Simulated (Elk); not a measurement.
**A series of single points on HfB**

System: HfB (Fm-3m, 2 atoms in the cell).
Method: Kohn-Sham DFT of a periodic cell, PBE, APW+lo converged, no spin polarisation (Elk 11.2.3 (patched build)).

The 6 runs differ only in the geometry, by an even scaling of the cell at fixed fractional positions. The structure derives from an entry of the Crystallography Open Database.

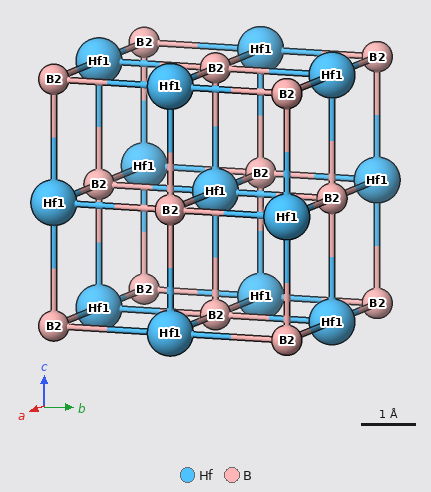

Figure 1. The structure of run 4 (ball-and-stick view of the cell 4 times as large as that of the calculation, set on its symmetry axes, seen slightly off an axis; atoms are numbered from 1 in the order of the input).

**Input (elk.in) of run 4**
```
tasks
  0

xctype
  20

rgkmax
  10.0

gmaxvr
  20.0

lmaxapw
  10

lmaxo
  8

nrmtscf
  1.5

nxlo
  2

lorbcnd
  .true.

nempty
  8

epspot
  1e-06

epsengy
  1e-05

maxscl
  120

stype
  3

swidth
  0.001837466

tforce
  .true.

sppath
  './'

avec
  0.00000000000 4.39417724571 4.39417724571
  4.39417724571 0.00000000000 4.39417724571
  4.39417724571 4.39417724571 0.00000000000

atoms
  2
  'Hf.in'
  1
  0.5000000000 0.5000000000 0.5000000000   0.000 0.000 0.000
  'B.in'
  1
  0.0000000000 0.0000000000 0.0000000000   0.000 0.000 0.000

ngridk
  10 10 10
```

**Species file Hf.in of run 4**
```
 'Hf'                                       : spsymb
 'hafnium'                                  : spname
  -72.0000                                  : spzn
   325367.3659                              : spmass
  0.235702E-06    2.4800    52.7922    700    : rminsp, rmt, rmaxsp, nrmt
  21                                        : nstsp
   1   0   1   2.00000  T                   : nsp, lsp, ksp, occsp, spcore
   2   0   1   2.00000  T
   2   1   1   2.00000  T
   2   1   2   4.00000  T
   3   0   1   2.00000  T
   3   1   1   2.00000  T
   3   1   2   4.00000  T
   3   2   2   4.00000  T
   3   2   3   6.00000  T
   4   0   1   2.00000  T
   4   1   1   2.00000  T
   4   1   2   4.00000  T
   4   2   2   4.00000  T
   4   2   3   6.00000  T
   4   3   3   6.00000  F
   4   3   4   8.00000  F
   5   0   1   2.00000  F
   5   1   1   2.00000  F
   5   1   2   4.00000  F
   5   2   2   2.00000  F
   6   0   1   2.00000  F
   1                                        : apword
    0.1500   0  F                           : apwe0, apwdm, apwve
   0                                        : nlx
   7                                        : nlorb
   0   2                                    : lorbl, lorbord
    0.1500   0  F                           : lorbe0, lorbdm, lorbve
    0.1500   1  F
   1   2                                    : lorbl, lorbord
    0.1500   0  F                           : lorbe0, lorbdm, lorbve
    0.1500   1  F
   2   2                                    : lorbl, lorbord
    0.1500   0  F                           : lorbe0, lorbdm, lorbve
    0.1500   1  F
   3   2                                    : lorbl, lorbord
    0.1500   0  F                           : lorbe0, lorbdm, lorbve
    0.1500   1  F
   3   2                                    : lorbl, lorbord
    0.1500   0  F                           : lorbe0, lorbdm, lorbve
   -0.5852   0  T
   0   2                                    : lorbl, lorbord
    0.1500   0  F                           : lorbe0, lorbdm, lorbve
   -2.4529   0  T
   1   2                                    : lorbl, lorbord
    0.1500   0  F                           : lorbe0, lorbdm, lorbve
   -1.2221   0  T
```

**Species file B.in of run 4**
```
 'B'                                        : spsymb
 'boron'                                    : spname
  -5.00000                                  : spzn
   19707.24742                              : spmass
  0.894427E-06    1.5900    45.4840    300    : rminsp, rmt, rmaxsp, nrmt
   3                                        : nstsp
   1   0   1   2.00000  T                   : nsp, lsp, ksp, occsp, spcore
   2   0   1   2.00000  F
   2   1   1   1.00000  F
   1                                        : apword
    0.1500   0  F                           : apwe0, apwdm, apwve
   0                                        : nlx
   2                                        : nlorb
   0   2                                    : lorbl, lorbord
    0.1500   0  F                           : lorbe0, lorbdm, lorbve
    0.1500   1  F
   1   2                                    : lorbl, lorbord
    0.1500   0  F                           : lorbe0, lorbdm, lorbve
    0.1500   1  F
```

Command:
```bash
OMP_NUM_THREADS=4 elk
```

Run 5 has the same physical settings and fractional positions; its lattice vectors (Å) are:
```
   0.000000    2.340398    2.340398
   2.340398    0.000000    2.340398
   2.340398    2.340398    0.000000
```

**Results, with one run withheld**

| run | volume per atom (Å³) | free energy per atom, from the lowest run given (meV) |
| --- | --- | --- |
| 1 | 11.587 | 280.70 |
| 2 | 11.833 | 211.42 |
| 3 | 12.080 | 152.22 |
| 4 | 12.573 | 60.64 |
| 5 | 12.819 | ? |
| 6 | 13.066 | 0.00 |

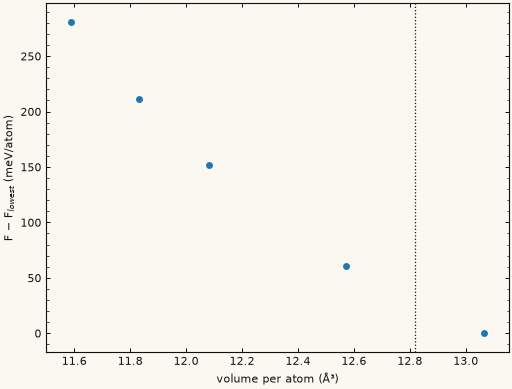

Figure 2. Free energy per atom of the runs given; the dotted line marks run 5.

Estimate the energy of run 5 from the others.

A cubic polynomial in V^(−2/3) (the Birch–Murnaghan form), fitted to the 5 runs given, misses them by at most 0.07 meV per atom. With x = V^(−2/3) − 0.18860 Å⁻², it reads F = 124.87 + 19583 x + 5.524e+05 x² − 2346.5 x³ (meV per atom). At run 5 it gives 26.88 meV per atom, and the run itself gives 26.79. The fit has no minimum inside this range.

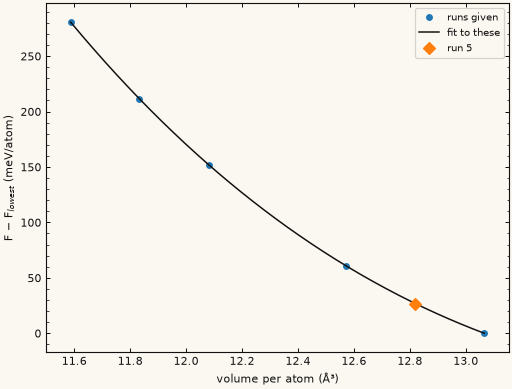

Figure 3. The fit and the withheld run.

**End of the output (run 5)**
```
[...]
 core                        :    48.00000000
 valence                     :    29.00000000
 interstitial                :    3.606953908
 muffin-tins (core leakage)
  species : 1 (Hf)
   atom 1                    :    69.86529271     (  0.2865852352E-05)
  species : 2 (B)
   atom 1                    :    3.527753380     (  0.2951287249E-03)
 total in muffin-tins        :    73.39304609
 total calculated charge     :    76.99968491
 total charge                :    77.00000000
 error                       :   0.3150889248E-03

┌──────────────────────────────┐
│ Self-consistent loop stopped │
└──────────────────────────────┘

Warning : core states of species 2 leak from the muffin-tin :   0.2951287249E-03

Wrote STATE.OUT

Warning : forces can be off the total's slope at a low rgkmax or by a GGA

Forces :
 species :    1 (Hf)
  atom :    1
   Hellmann-Feynman          :     0.00000000   -0.00000000    0.00000000
   IBS                       :    -0.00000000    0.00000000   -0.00000000
   total force               :    -0.00000000   -0.00000000   -0.00000000
   total magnitude           :     0.00000000
 species :    2 (B)
  atom :    1
   Hellmann-Feynman          :     0.00000000    0.00000000   -0.00000000
   IBS                       :    -0.00000000   -0.00000000    0.00000000
   total force               :     0.00000000    0.00000000    0.00000000
   total magnitude           :     0.00000000
```

Warnings of the run: core states of species 2 leak from the muffin-tin; forces can be off the total's slope: 2 to 8 per cent in diamond at rgkmax 7 and under, 4e-4 Ha/bohr in iron by PBE: check them with a larger rgkmax. Spin–orbit coupling is left out, which matters for Hf.

Cost: 6 timed runs behind this (PBE equation of state; inputs of 2 atoms) took 22 to 26 s of wall time each (median 24 s), on 4 threads of AMD EPYC 9R14 (Zen 4). The hosts were shared, so the times are rough.
